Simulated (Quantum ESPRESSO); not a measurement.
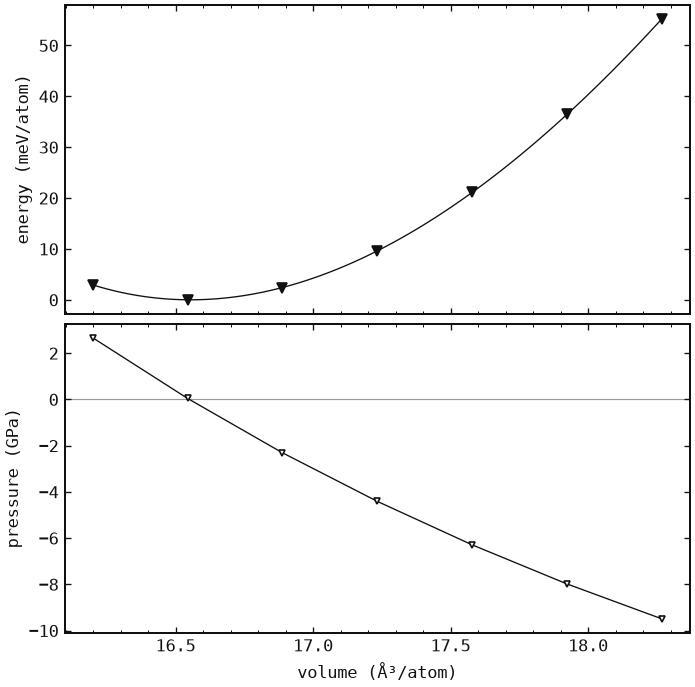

The plot gives the computed energy and pressure against volume for ScS, space group Fm-3m (No. 225).

Cell as given: a = 3.653 Å, b = 3.653 Å, c = 3.653 Å, α = 60.00°, β = 60.00°, γ = 60.00°; 2 atoms.

Computed with Quantum ESPRESSO 7.5: plane-wave DFT, no spin polarisation; energies at scaled volumes of the given cell, shape and fractions fixed, counted from the fit's minimum, third-order Birch-Murnaghan fit. Level: LDA.

- k mesh: 9×9×9
- occupations: Fermi–Dirac
- smearing width: 0.05 eV
- potentials: PseudoDojo 0.4.1 SR LDA standard
- wave cutoff: 1061 eV
- density cutoff: 4245 eV

Give the values behind the plot as a table.

| volume (Å³/atom) | energy (meV/atom) | pressure (GPa) |
| --- | --- | --- |
| 16.20 | 2.91 | 2.66 |
| 16.54 | 0.00 | 0.04 |
| 16.89 | 2.42 | −2.31 |
| 17.23 | 9.62 | −4.41 |
| 17.58 | 21.11 | −6.29 |
| 17.92 | 36.43 | −7.98 |
| 18.27 | 55.20 | −9.49 |

Time and hardware: the LDA equation of state behind this (2 atoms in its input) took 2.4 min (wall time) on one thread of Arm Neoverse V1. The command was `OMP_NUM_THREADS=1 pw.x -in pw.in > pw.out`. The host was shared with other jobs, which can slow a run.
